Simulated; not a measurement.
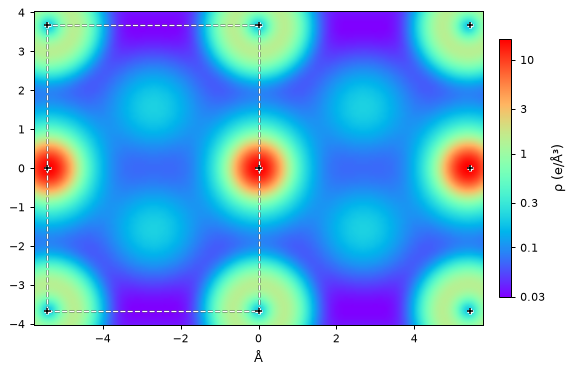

The valence pseudo-density on a plane through atoms (crosses mark nuclei in the plane).

These are results of an electronic-structure code, Kohn-Sham DFT of a periodic cell, PBE, built-in PAW, not measurements.

Candidates:
A. GaAs, a = 3.99 Å, b = 3.99 Å, c = 6.59 Å, α = 90.00°, β = 90.00°, γ = 120.00°. Space group P6₃mc; a cell that goes back to a database of computed crystals (as listed there, or changed since), not necessarily the ambient phase; computed pressure about 3 GPa in this cell.
B. BaSn5, a = 5.42 Å, b = 5.42 Å, c = 7.36 Å, α = 90.00°, β = 90.00°, γ = 120.00°. Space group P6/mmm; a cell that goes back to a database of computed crystals (as listed there, or changed since), not necessarily the ambient phase.
C. Al, a = 4.05 Å, b = 4.05 Å, c = 4.05 Å, α = 90.00°, β = 90.00°, γ = 90.00°. Space group Fm-3m; the program warned that the cutoff is below the recommended one.

> Which candidate gave the map?

Candidate B: BaSn5 on the (100) plane of the conventional cell, which holds Ba and Sn. Ba–Sn (3.68 Å): ρ at the midpoint is about 0.09 e/Å³.

Cost: 3 timed runs behind this (PBE single point) took 0.43 to 7.9 s of wall time each, on 2 threads of Arm Neoverse V1. Launch command: `dft run input.yaml --threads 2 --pin off --max-ram 5120MiB --backend cpu --events-out ev --progress --plain --runs-dir out`. The hosts were shared, and the program was a development build.
